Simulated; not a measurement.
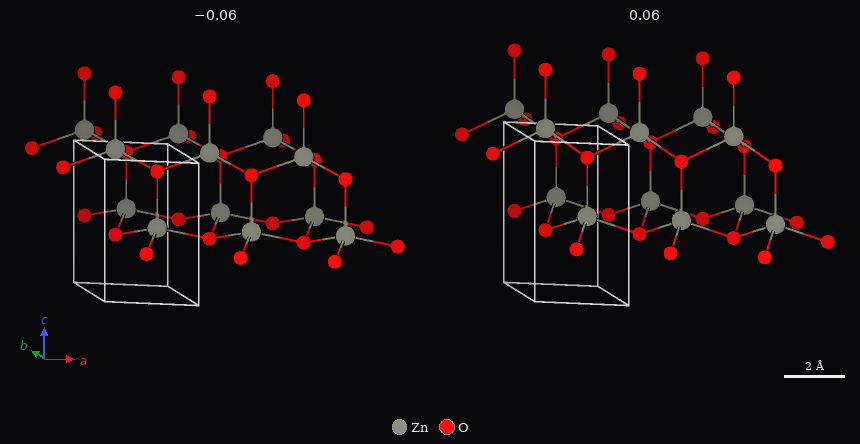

Crystalline ZnO (set up in P6_3mc), under strain along c alone (the other axes held, atoms relaxed), with energies (extrapolated to zero smearing) counted from the relaxed crystal, which is the row at zero. The picture shows the first and the last member. Style: ball-and-stick. Shown: the cell of the calculation, repeated 3 × 2 × 1 with one cell outlined, slightly off an axis.

Computed with an electronic-structure code: DFT PBEsol, scalar-relativistic, plane waves, PAW. Set-up: plane-wave cutoff 420 eV; k-point mesh 12 × 12 × 6; occupations gaussian; smearing width 0.02 eV; no spin polarisation; atoms relaxed in a fixed cell; force threshold 0.008 eV/Å.

```json
{"strain": "−0.06", "energy (meV/atom)": "28.00", "a (Å)": "3.230", "c (Å)": "4.901", "band gap (eV)": "0.86"}
{"strain": "−0.04", "energy (meV/atom)": "?", "a (Å)": "?", "c (Å)": "?", "band gap (eV)": "?"}
{"strain": "−0.02", "energy (meV/atom)": "3.15", "a (Å)": "3.230", "c (Å)": "5.110", "band gap (eV)": "0.76"}
{"strain": "0.0", "energy (meV/atom)": "0.00", "a (Å)": "3.230", "c (Å)": "5.214", "band gap (eV)": "0.70"}
{"strain": "0.02", "energy (meV/atom)": "3.20", "a (Å)": "3.230", "c (Å)": "5.318", "band gap (eV)": "0.65"}
{"strain": "0.04", "energy (meV/atom)": "12.67", "a (Å)": "3.230", "c (Å)": "5.423", "band gap (eV)": "0.59"}
{"strain": "0.06", "energy (meV/atom)": "28.28", "a (Å)": "3.230", "c (Å)": "5.527", "band gap (eV)": "0.52"}
```

Question: One row is withheld. What does the calculation give there?

Answer: A parabola through three neighbouring rows (−0.06, −0.02, 0.0) gives, with Lagrange weights, (0.3333)(28.00) + (1.0000)(3.15) + (−0.3333)(0.00) = 12.48 meV/atom. The calculation gives 12.55 meV/atom (a = 3.230 Å, c = 5.006 Å). The estimate is 0.07 meV/atom too low. For the gap a parabola through the rows −0.06, −0.02, 0.0 gives 0.81 eV, and the calculation 0.81 eV (semilocal gaps, lower than measured ones as a rule). From the first member to the last: O–Zn 1.953 → 2.031 Å, O–Zn 1.930 → 2.004 Å.

The whole series:

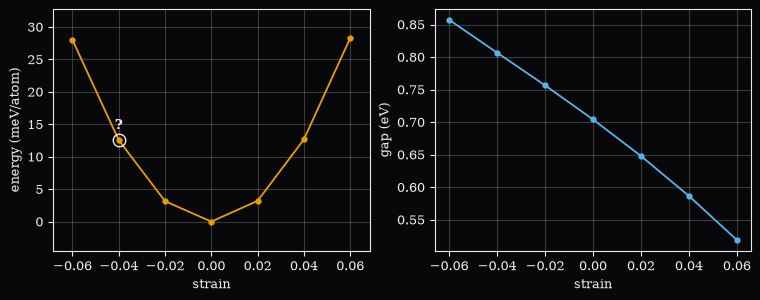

Wall-clock times with 4 atoms in the input, where recorded: PBEsol single point, 5.9 s on one thread of Arm Neoverse V1; PBEsol relaxation (6 runs), 22 to 28 s each on one thread of Intel Xeon Platinum 8259CL (Skylake/Cascade Lake). Launch command: `dft run input.yaml --threads 1 --pin off --max-ram 2560MiB --backend cpu --events-out ev --progress --plain --runs-dir out`. The times give a sense of scale, and aren't a controlled comparison. The hosts were shared, so the times are rough. The program was a development build.
